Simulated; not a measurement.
System: SiO₂, space group Ima2 (No. 46).

Structure:
```cif
data_structure
_symmetry_space_group_name_H-M 'P 1'
_symmetry_Int_Tables_number 1
_cell_length_a 6.9973
_cell_length_b 6.9973
_cell_length_c 6.9973
_cell_angle_alpha 90.694
_cell_angle_beta 104.708
_cell_angle_gamma 137.222
_cell_volume 214.54
loop_
_atom_site_label
_atom_site_type_symbol
_atom_site_fract_x
_atom_site_fract_y
_atom_site_fract_z
_atom_site_occupancy
Si1 Si 0.85020 0.59240 0.44180 1
Si2 Si 0.15060 0.40840 0.55820 1
Si3 Si 0.85020 0.90840 0.75780 1
Si4 Si 0.15060 0.09240 0.24220 1
O1 O 0.92300 0.76840 0.27200 1
O2 O 0.06190 0.06190 0.00000 1
O3 O 0.49630 0.26840 0.34530 1
O4 O 0.49630 0.65100 0.72800 1
O5 O 0.12410 0.27350 0.35060 1
O6 O 0.92280 0.77350 0.64940 1
O7 O 0.06190 0.56190 0.50000 1
O8 O 0.92300 0.15100 0.65470 1
```

Input of one of the runs behind the figure:
```
crystal:
  lattice:
    - [-4.9017431611, 4.2598879839, 2.543521655]
    - [4.9017431611, -4.2598879839, 2.543521655]
    - [4.9017431611, 4.2598879839, -2.543521655]
  atoms:
    - { symbol: Si, position: [0.8502016474, 0.5923604333, 0.4417899475] }
    - { symbol: Si, position: [0.1505704858, 0.4084116999, 0.5582100525] }
    - { symbol: Si, position: [0.8502016474, 0.9084116999, 0.7578412141] }
    - { symbol: Si, position: [0.1505704858, 0.0923604333, 0.2421587859] }
    - { symbol: O, position: [0.9230070541, 0.7683549662, 0.272048792] }
    - { symbol: O, position: [0.0618791559, 0.0618791559, 0.0] }
    - { symbol: O, position: [0.4963061742, 0.2683549662, 0.3453479121] }
    - { symbol: O, position: [0.4963061742, 0.6509582621, 0.727951208] }
    - { symbol: O, position: [0.124081395, 0.2734544626, 0.3506269324] }
    - { symbol: O, position: [0.9228275302, 0.7734544626, 0.6493730676] }
    - { symbol: O, position: [0.0618791559, 0.5618791559, 0.5] }
    - { symbol: O, position: [0.9230070541, 0.1509582621, 0.6546520879] }
basis:
  ecutwfc: 500
kpoints:
  mp_grid: { grid: [6, 6, 6] }
hamiltonian:
  xc: r2scan
scf:
  occupations: { method: gaussian, width: 0.02 }
output:
  forces: true
  stress: true
  eigenvalues: true
  write_density: true
  write_potential: true
  elf: true
  volumetric_format: npy
relax:
  adjacent_minimum: "off"
  f_tol: 0.008
  max_steps: 50
  cell: { stress_tol: 0.08, p_target: 1.0 }
```

Launched with:
```bash
dft run input.yaml --threads 2 --pin off --max-ram 5120MiB --backend cpu --events-out ev --progress --plain --runs-dir out
```

Method: volume, enthalpy and cell of a crystal along a series of hydrostatic pressures at zero temperature, keeping its symmetry; changes are against the given cell; the k mesh follows the cell and the gap; plane waves with PAW datasets, Γ-centred k mesh. Level: r2SCAN, no spin polarisation.

```tsv
setting	value
wave cutoff	500 eV
occupations	Gaussian
k mesh at zero pressure	6×6×6
smearing width at zero pressure	0.02 eV
```

Predict the volume change and band gap against applied pressure. The applied pressure takes the values −1, 0, 1, 4 GPa.

The volume change falls from 4.05 % at applied pressure −1 GPa to −16.18 % at 4 GPa. The band gap stays open and runs from 6.375 eV at applied pressure −1 GPa to 6.713 eV at 4 GPa.

```
applied pressure (GPa)  volume change (%)  band gap (eV)
                    -1               4.05          6.375
                     0               0.00          6.452
                     1              -3.80          6.515
                     4             -16.18          6.713
```

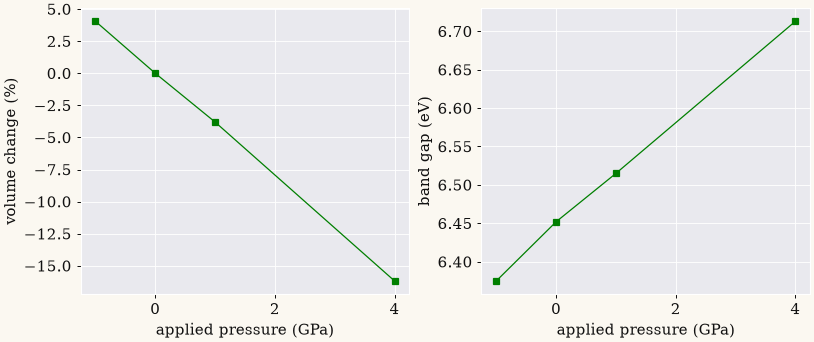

Keep in mind: xc potential rough in thin density.

Run times: 4 timed runs behind this (inputs of 12 atoms) took 4 to 7.8 min of wall time each, on 2 threads of Arm Neoverse V2 or Intel Xeon Platinum 8259CL (Skylake/Cascade Lake). Among them: r2SCAN cell relaxation, 5.6 min. The hosts were shared, so the times are rough. The program was a development build.
